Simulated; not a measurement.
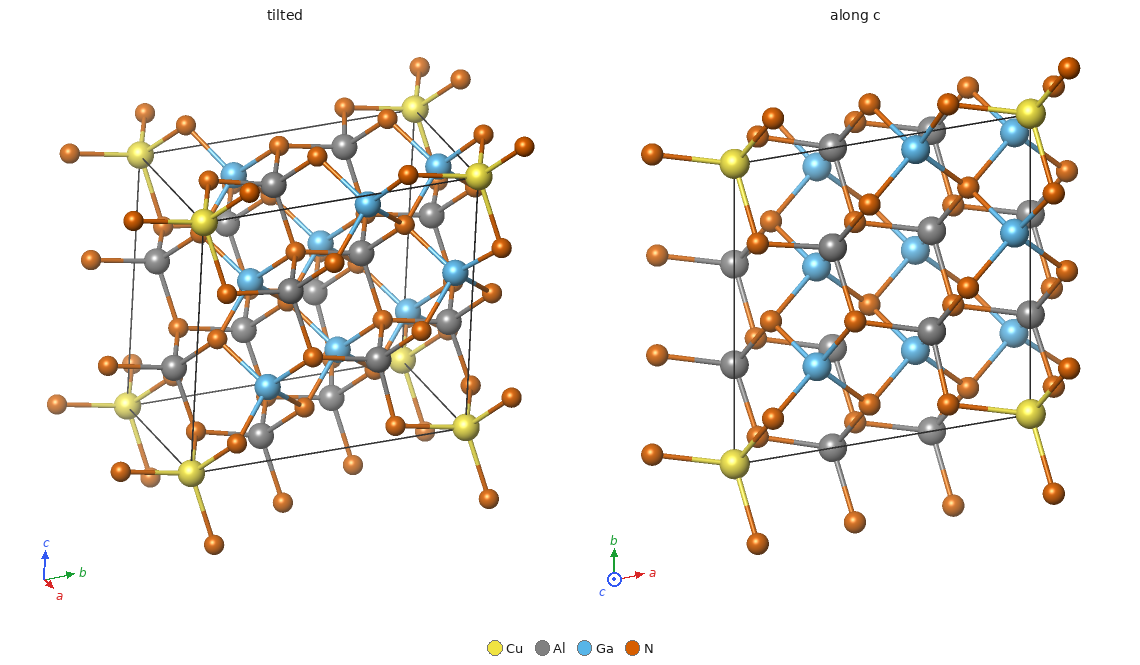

This ball-and-stick model is shown slightly off an axis and along the c axis. Lines trace the edges of the simulation cell. Some atoms of the next cells are drawn as well. Cell: a = 7.526 Å, b = 7.526 Å, c = 7.526 Å, α = 78.44°, β = 78.44°, γ = 78.44°.

In words:

- The solid is Al8Ga9CuN18.
- It is rhombohedral (trigonal R), space group R3m (No. 160).
- With Z = 1, the cell contains 8 Al, 9 Ga, 1 Cu, 18 N.
- Around each Cu lie four N in a tetrahedral arrangement at about 2.0 to 2.1 Å. Each Al is bonded to four N in a tetrahedral arrangement at about 1.9 Å. Ga sits among four N in a tetrahedral arrangement at about 1.9 to 2.0 Å.
- Neighbours within bonding distance: N 4.
- The bonds build a three-dimensional framework.

Origin of the cell: a structure listed in the Materials Project, repeated into a supercell with a point defect put in. The atoms were relaxed in a fixed cell with DFT PBE, scalar-relativistic, plane waves, PAW.

A run of the PBE relaxation behind this (36 atoms in its input) took 86 s on 4 threads of Arm Neoverse V1, with a peak memory of 1.5 GiB. Launch command: `dft run input.yaml --threads 4 --pin off --max-ram 6144MiB --backend cpu --events-out ev --progress --plain --runs-dir out`. The host was shared, and the program was a development build.
